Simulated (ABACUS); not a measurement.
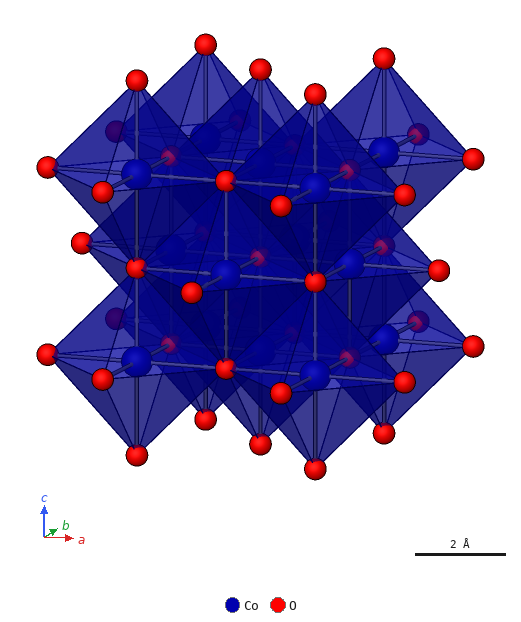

Figure 1. The input geometry (polyhedral view of the cell 4 times as large as that of the calculation, set on its symmetry axes, seen slightly off an axis; polyhedra are completed across the faces of the cell).

## CoO: band-structure run (part 1 of 2)

- system: CoO (Fm-3m, 2 atoms in the cell)
- method: Kohn-Sham DFT of a periodic cell, PBE, SG15 ONCV 1.2 PBE, spin-polarised (ABACUS 3.10.1)

The structure derives from an entry of the Crystallography Open Database. It belongs to a series of runs on one base structure; here: bands on the converged density.

**The program's output**
```
ABACUS v3.10.1

               Atomic-orbital Based Ab-initio Computation at UStc

 ------------------------------------------------------------------------------------

 READING GENERAL INFORMATION
                           global_out_dir = OUT.CoO/
                           global_in_card = INPUT
                               pseudo_dir = ./
                              orbital_dir = ./
                                    DSIZE = 4
                                    GSIZE = 1

 READING UNITCELL INFORMATION
                                    ntype = 2
                  lattice constant (Bohr) = 5.69638
              lattice constant (Angstrom) = 3.0144

 READING ATOM TYPE 1
                               atom label = Co
                      L=0, number of zeta = 4
                      L=1, number of zeta = 3
                      L=2, number of zeta = 3
                      L=3, number of zeta = 1
             number of atom for this type = 1
               magnetization of element 1 = 2

 READING ATOM TYPE 2
                               atom label = O
                      L=0, number of zeta = 3
                      L=1, number of zeta = 3
                      L=2, number of zeta = 2
                      L=3, number of zeta = 1
             number of atom for this type = 1
               magnetization of element 2 = 0

                        TOTAL ATOM NUMBER = 2
CARTESIAN COORDINATES ( UNIT =       5.696383264600 Bohr ).
    atom                   x                   y                   z     mag                  vx                  vy                  vz
tauc_Co1            0.0000000000        0.0000000000        0.0000000000  2.0000        0.0000000000        0.0000000000        0.0000000000
tauc_O1            0.7071067812        0.7071067812        0.7071067812  0.0000        0.0000000000        0.0000000000        0.0000000000

                          Volume (Bohr^3) = 130.702
                             Volume (A^3) = 19.368

 Lattice vectors: (Cartesian coordinate: in unit of a_0)
                   +0           +0.707107           +0.707107
            +0.707107                  +0           +0.707107
            +0.707107           +0.707107                  +0
 Reciprocal vectors: (Cartesian coordinate: in unit of 2 pi/a_0)
            -0.707107           +0.707107           +0.707107
            +0.707107           -0.707107           +0.707107
            +0.707107           +0.707107           -0.707107
 The esolver type has been set to : ksdft_lcao

                PAO radial cut off (Bohr) = 10

 Read in pseudopotential file is Co_ONCV_PBE-1.2.upf
                     pseudopotential type = NC
          exchange-correlation functional = PBE
                 nonlocal core correction = 0
                        valence electrons = 17
                                     lmax = 2
                           number of zeta = 0
                     number of projectors = 6
                           L of projector = 0
                           L of projector = 0
                           L of projector = 1
                           L of projector = 1
                           L of projector = 2
                           L of projector = 2
                PAO radial cut off (Bohr) = 10

 Read in pseudopotential file is O_ONCV_PBE-1.2.upf
                     pseudopotential type = NC
          exchange-correlation functional = PBE
                 nonlocal core correction = 0
                        valence electrons = 6
                                     lmax = 1
                           number of zeta = 0
                     number of projectors = 4
                           L of projector = 0
                           L of projector = 0
                           L of projector = 1
                           L of projector = 1
     initial pseudo atomic orbital number = 0
 The readin total magnetization is 2

 SETUP THE ELECTRONS NUMBER
            electron number of element Co = 17
      total electron number of element Co = 17
             electron number of element O = 6
       total electron number of element O = 6
            AUTOSET number of electrons:  = 23
                           occupied bands = 12
                                   NLOCAL = 64
                                   NBANDS = 23
                                   NBANDS = 23
                                   NLOCAL = 64

%%%%%%%%%%%%%%%%%%%%%%%%%%%%%%%%%%%%%%%%%%%%%%%%%%%%%%%%%%%%%%%%%%%%%%%%%%%%%%%%%%%%%%%%%%%%%%%%%%%%%%%%%%
 Warning: the number of valence electrons in pseudopotential > 9 for Co: [Ar] 3d7 4s2
 Pseudopotentials with additional electrons can yield (more) accurate outcomes, but may be less efficient.
 If you're confident that your chosen pseudopotential is appropriate, you can safely ignore this warning.
%%%%%%%%%%%%%%%%%%%%%%%%%%%%%%%%%%%%%%%%%%%%%%%%%%%%%%%%%%%%%%%%%%%%%%%%%%%%%%%%%%%%%%%%%%%%%%%%%%%%%%%%%%

 SETUP THE PLANE WAVE BASIS
 energy cutoff for charge/potential (unit:Ry) = 400
            fft grid for charge/potential = [ 40, 40, 40 ]
                        fft grid division = [ 5, 5, 5 ]
        big fft grid for charge/potential = [ 8, 8, 8 ]
                                     nbxx = 128
                                     nrxx = 16000

 SETUP PLANE WAVES FOR CHARGE/POTENTIAL
                    number of plane waves = 17573
                         number of sticks = 889

 PARALLEL PW FOR CHARGE/POTENTIAL
     PROC   COLUMNS(POT)             PW
        1            222           4393
        2            222           4393
        3            223           4394
        4            222           4393
 --------------- sum -------------------
        4            889          17573
                            number of |g| = 217
                                  max |g| = 328
                                  min |g| = 1.5

----------- Double Check Mixing Parameters Begin ------------
mixing_type: broyden
mixing_beta: 0.4
mixing_gg0: 1
mixing_gg0_min: 0.1
mixing_beta_mag: 1.6
mixing_gg0_mag: 0
mixing_ndim: 8
----------- Double Check Mixing Parameters End ------------

 SETUP K-POINTS
                                    nspin = 2
                                   nkstot = 102
K-POINTS DIRECT COORDINATES
 KPOINTS    DIRECT_X    DIRECT_Y    DIRECT_Z  WEIGHT
       1  0.00000000  0.00000000  0.00000000  1.0000
       2  0.05000000  0.00000000  0.05000000  1.0000
       3  0.10000000  0.00000000  0.10000000  1.0000
       4  0.15000000  0.00000000  0.15000000  1.0000
       5  0.20000000  0.00000000  0.20000000  1.0000
       6  0.25000000  0.00000000  0.25000000  1.0000
       7  0.30000000  0.00000000  0.30000000  1.0000
       8  0.35000000  0.00000000  0.35000000  1.0000
       9  0.40000000  0.00000000  0.40000000  1.0000
      10  0.45000000  0.00000000  0.45000000  1.0000
      11  0.50000000  0.00000000  0.50000000  1.0000
      12  0.50000000  0.02500000  0.52500000  1.0000
      13  0.50000000  0.05000000  0.55000000  1.0000
      14  0.50000000  0.07500000  0.57500000  1.0000
      15  0.50000000  0.10000000  0.60000000  1.0000
      16  0.50000000  0.12500000  0.62500000  1.0000
      17  0.50000000  0.15000000  0.65000000  1.0000
      18  0.50000000  0.17500000  0.67500000  1.0000
      19  0.50000000  0.20000000  0.70000000  1.0000
      20  0.50000000  0.22500000  0.72500000  1.0000
      21  0.50000000  0.25000000  0.75000000  1.0000
      22  0.48750000  0.26250000  0.75000000  1.0000
      23  0.47500000  0.27500000  0.75000000  1.0000
      24  0.46250000  0.28750000  0.75000000  1.0000
      25  0.45000000  0.30000000  0.75000000  1.0000
      26  0.43750000  0.31250000  0.75000000  1.0000
      27  0.42500000  0.32500000  0.75000000  1.0000
      28  0.41250000  0.33750000  0.75000000  1.0000
      29  0.40000000  0.35000000  0.75000000  1.0000
      30  0.38750000  0.36250000  0.75000000  1.0000
[... 72 further k points ...]

           k-point number in this process = 102
       minimum distributed K point number = 102
                             nks(nspin=2) = 204
                          nkstot(nspin=2) = 204

[... K-POINTS CARTESIAN COORDINATES: 204 rows ...]

[... K-POINTS DIRECT COORDINATES: 204 rows ...]

 SETUP PLANE WAVES FOR WAVE FUNCTIONS
     energy cutoff for wavefunc (unit:Ry) = 100
              fft grid for wave functions = [ 40, 40, 40 ]
                    number of plane waves = 2741
                         number of sticks = 253

 PARALLEL PW FOR WAVE FUNCTIONS
     PROC   COLUMNS(POT)             PW
        1             64            688
        2             63            684
        3             63            685
        4             63            684
 --------------- sum -------------------
        4            253           2741

 SET NONLOCAL PSEUDOPOTENTIAL PROJECTORS
 SET NONLOCAL PSEUDOPOTENTIAL PROJECTORS
 max number of nonlocal projetors among all species is 6

 -------------------------------------------
 NONSELF-CONSISTENT
 -------------------------------------------

 SETUP SEARCHING RADIUS FOR PROGRAM TO SEARCH ADJACENT ATOMS
                  longest orb rcut (Bohr) = 7
   longest nonlocal projector rcut (Bohr) = 2.22
                     search radius (Bohr) = 18.4
              searching radius is (Bohr)) = 18.4
         searching radius unit is (Bohr)) = 5.7
                         PeriodicBoundary = 1
                        Radius(unit:lat0) = 3.24
                                   glayer = [ 5, 5, 5 ]
                             glayer_minus = [ 4, 4, 4 ]

Find the coordinate range of the input atom(unit:lat0).
                                  min_tau = [ -5.66, -5.66, -5.66 ]
                                  max_tau = [ 6.36, 6.36, 6.36 ]
                                BoxNumber = [ 9, 9, 9 ]

 SETUP EXTENDED REAL SPACE GRID FOR GRID INTEGRATION
                          real space grid = [ 40, 40, 40 ]
                 big cell numbers in grid = [ 8, 8, 8 ]
             meshcell numbers in big cell = [ 5, 5, 5 ]
                        extended fft grid = [ 13, 13, 13 ]
                dimension of extened grid = [ 35, 35, 35 ]
                            UnitCellTotal = 125
              Atom number in sub-FFT-grid = 2
    Local orbitals number in sub-FFT-grid = 64
                                ParaV.nnr = 88848
                                 init_chg = file
 try to read charge from file
 Read in the charge density: OUT.CoO//CoO-CHARGE-DENSITY.restart

 LCAO ALGORITHM --------------- ION=   1  ELEC=   1--------------------------------
[... levels at 204 k points of this process ...]

          total magnetism (Bohr mag/cell) = 2.98035
       absolute magnetism (Bohr mag/cell) = 3.00078
                        nelec for spin up = 12.9902
                      nelec for spin down = 10.0098

 Density error is 0.00000000000
----------------------------------------------------------
     Energy           Rydberg                 eV
```

The ABACUS run behind this: 2 atoms in its input, one SCF iteration. The command was `OMP_NUM_THREADS=1 mpirun -np 4 abacus > log`.
